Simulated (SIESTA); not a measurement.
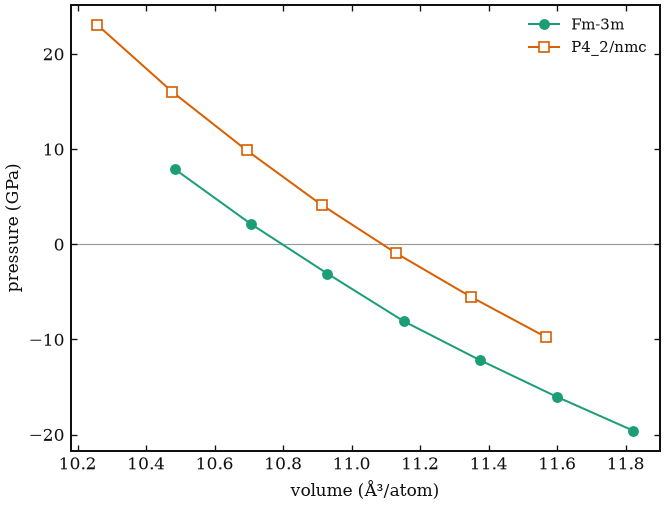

Figure. Pressure against volume, with one curve for each structure, for HfO₂.

Settings that differ: Fm-3m: k mesh 9×9×9; P4_2/nmc: k mesh 8×8×5.

The fitted equilibrium volumes, smallest first, are Fm-3m 10.792, P4_2/nmc 11.088 Å³/atom. The fitted bulk moduli, smallest first, are P4_2/nmc 251.4, Fm-3m 261.0 GPa. For Fm-3m, the pressure falls from 7.91 GPa at volume 10.48 Å³/atom to −19.58 GPa at 11.82 Å³/atom, and changes sign near 10.80 Å³/atom. For P4_2/nmc, the pressure falls from 23.06 GPa at volume 10.26 Å³/atom to −9.75 GPa at 11.57 Å³/atom, and changes sign near 11.09 Å³/atom.

Calculation (SIESTA 5.4.2): DFT in numerical atomic orbitals with pseudopotentials, no spin polarisation; energies at scaled volumes of the given cell, shape and fractions fixed, counted from the fit's minimum, third-order Birch-Murnaghan fit. Level: PBEsol.

```csv
setting,value
occupations,Fermi–Dirac
smearing width,0.05 eV
potentials,"PseudoDojo 0.4 standard, converted to PSML, two zetas on semicore shells"
```

Caveats: mulliken charges mean little with such far-reaching orbitals; short basis over semicore shells.

Run times: of two timed runs behind this (PBEsol equation of state; inputs of 3 to 6 atoms), the shorter took 7.2 min of wall time and the longer 14 min, on one thread of Arm Neoverse V1 or Arm Neoverse V2. The hosts were shared, so the times are rough.
